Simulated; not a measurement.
Start from this file.

```
Si
1.0
     3.72854    0.00000    0.00000
    -1.76409    3.44297    0.00000
    -0.00994   -2.08982    3.41114
Si
2
Direct
  0.37500 0.25000 0.12500
  0.62500 0.75000 0.87500
```

Summarise the structure in words.

Answer. The element is silicon. Space group P-1 (No. 2), lattice primitive triclinic. The cell holds two atoms. Within bonding distance, the neighbour counts come to Si 4.

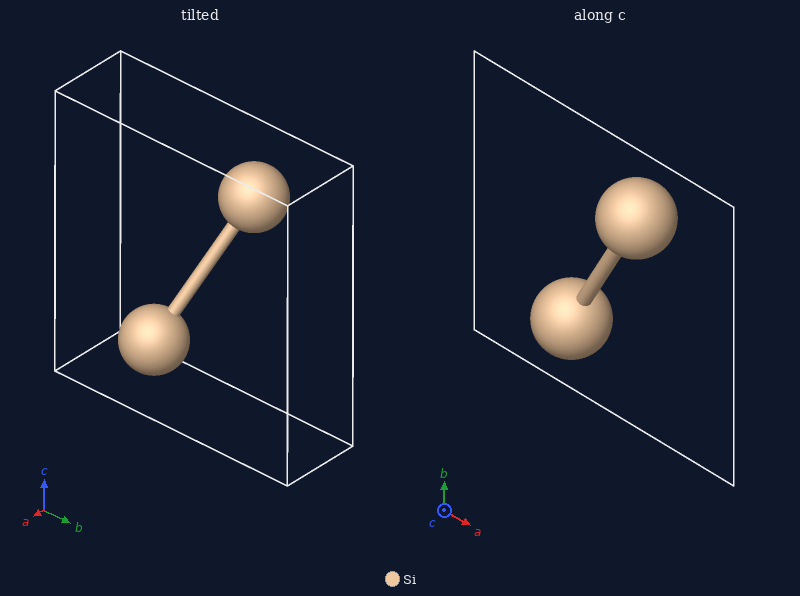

Drawn in the ball-and-stick manner and seen slightly off an axis and along the c axis. One conventional unit cell is framed, with atoms on its boundary repeated. Colours: silicon light orange.

The cell started as a structure listed in the Materials Project. Earlier steps of the study may have refined or changed the cell and positions. It was the input of a calculation with the program.

At this level of theory the cell isn't at rest (force components up to 0.8 eV/Å), so its distances can differ from those at equilibrium, the more so the softer the solid.

The PBE+D3(BJ)+ATM single point behind this (2 atoms in its input) took 0.97 s of wall time on one thread of Arm Neoverse N1. Command: `dft run input.yaml --threads 1 --pin off --max-ram 1331MiB --backend cpu --events-out ev --progress --plain --runs-dir out`. The host was shared, and the program was a development build.
